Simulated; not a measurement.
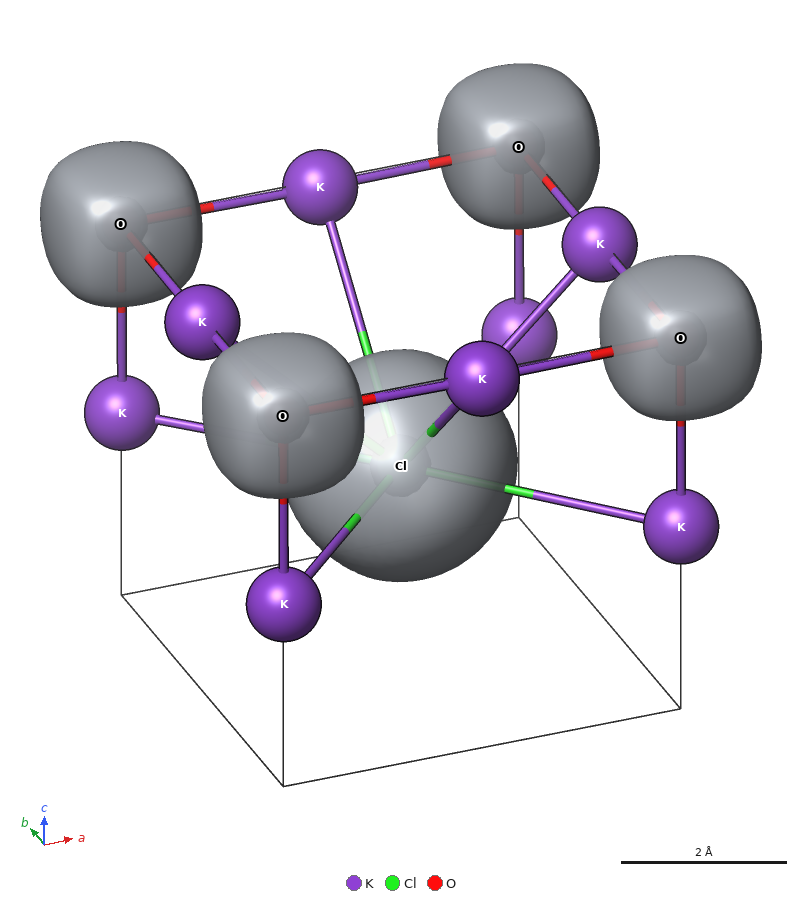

K3ClO. Isosurface of the electron localisation function at 0.65 (grey), seen at an oblique angle. Only the valence region is drawn (cores and ρ < 0.01 e/Å³ removed). Sticks mark near contacts.

Space group Pm; a cell that goes back to a database of computed crystals (as listed there, or changed since), not necessarily the ambient phase; started from the database_6 prototype, which need not be the ambient phase.

Computed with an electronic-structure code, DFT PBE, scalar-relativistic, plane waves, PAW.

In a PAW calculation such maps are meaningful between the atoms, not at the nuclei.

Question: Identify the bonds, lone pairs and shells in this picture.

Answer: The surface consists of one region wrapped around Cl (its valence shell) and one region wrapped around O (its valence shell), counted in one cell of 5 atoms. Any copies at cell faces, edges or corners count once.

Values along some short contacts:
K–O (2.60 Å): the ELF is about 0.05 at the midpoint; an ionic contact with no shared pair. K–Cl (3.63 Å): the ELF is about 0.05 at the midpoint; a closed-shell, largely ionic contact.

Cost: the PBE cell relaxation behind this (5 atoms in its input) took 4.1 min of wall time on one thread of Arm Neoverse V2, with a peak memory of 0.51 GiB. The command was `dft run input.yaml --threads 1 --pin off --max-ram 2560MiB --backend cpu --events-out ev --progress --plain --runs-dir out`. The host was shared, and the program was a development build.
